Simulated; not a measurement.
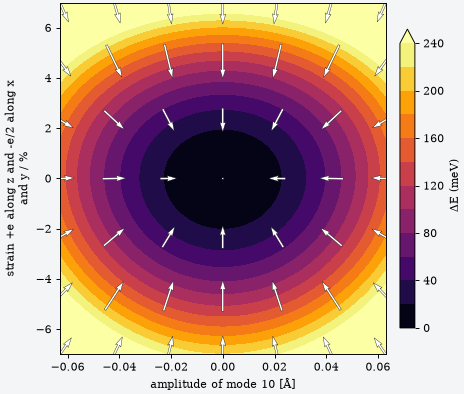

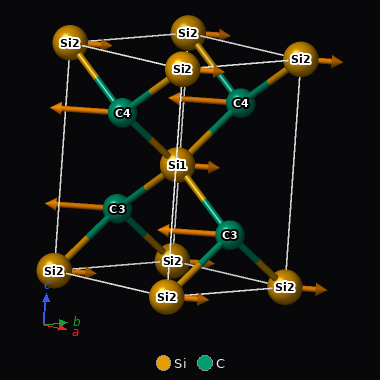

Energy landscape of SiC (F-43m, No. 216; 4 atoms in the cell). The energy is mapped over a normal mode and a strain (zone-centre modes of the 4-atom cell of this scan, which folds in the wave vector (0, 1/2, 1/2) of the primitive cell). First axis: amplitude of mode 10 (775 cm⁻¹), largest displacement in the unstrained cell. Second axis: strain +e along z and -e/2 along x and y. Nothing is relaxed (the pattern is fixed in fractional coordinates). The grid has 7 × 7 points; 28 points were computed and 21 follow by symmetry. Points are written as (first, second). Energies: meV per cell, counted from the lowest grid point. All numbers below come from DFT PBE, scalar-relativistic, plane waves, PAW. Settings: cutoff 520 eV, k-mesh 10×10×6 in the order of the run's cell vectors, gaussian smearing 0.05 eV, no spin polarisation.

In the figure: filled contours, arrows along the force (downhill), their lengths compressed, one colour for all values above the top of the scale. Between grid points the surface is interpolated. The second picture is the structure at the lowest point

Q: Summarise what can be read from the map.

A: The lowest grid point is at (0.000 Å, 0.00 %). No other kind of well shows on this grid. The highest grid point, (−0.063 Å, 7.00 %), lies 407 meV above the lowest.

Each point was launched as `dft run input.yaml --threads 1 --pin off --max-ram 2048MiB --backend cpu --events-out ev --progress --plain --runs-dir out`. The whole map (28 points run) took 11 min on 1 thread of Arm Neoverse N1 (shared host).

PAW datasets: the set soft_1.
